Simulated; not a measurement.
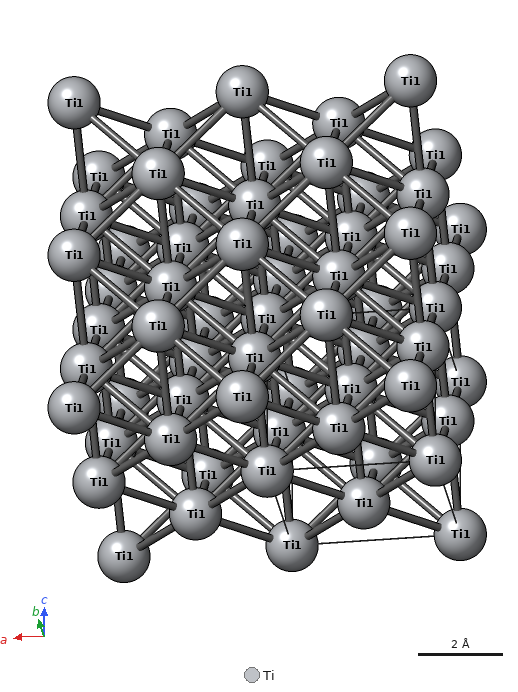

The starting point is a symmetric starting cell of Ti. A ball-and-stick model of the conventional cell (4 times the calculation's cell), repeated 2 × 2 × 2 with one cell outlined, seen from a free direction. Lengths and directions refer to the drawn axes.

The calculation used DFT PBE, scalar-relativistic, plane waves, PAW. Settings: plane-wave cutoff 420 eV; k-point mesh 18 × 18 × 18; occupations gaussian; smearing width 0.1 eV; no spin polarisation.

Change: All lengths are scaled by +4.2 % (volume +13.3 %), the atoms keeping their fractional coordinates. No relaxation follows. The starting cell wasn't computed here and needn't be at equilibrium, so the pressure needn't be due to the change alone.

### What is the effect?

The pressure is −8.0 GPa (not all of it need come from the change, since the unchanged cell can be under pressure at this level too). All forces vanish by symmetry. Near-neighbour distances before and after: Ti–Ti 2.871 → 2.993 Å. The space group stays Fm-3m (No. 225).

The changed structure in the same view:

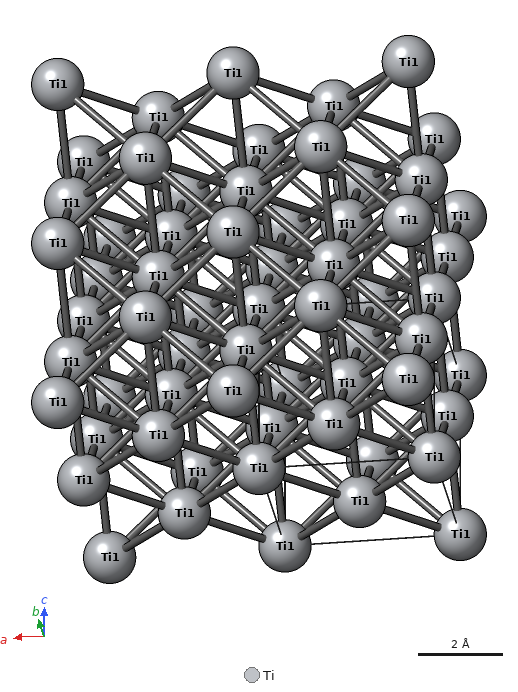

Time and hardware: the PBE single point behind this took 4.5 s (wall time) on one thread (processor not recorded). Launch command: `dft run input.yaml --threads 1 --pin off --max-ram 1331MiB --backend cpu --events-out ev --progress --plain --runs-dir out`. The program was a development build.
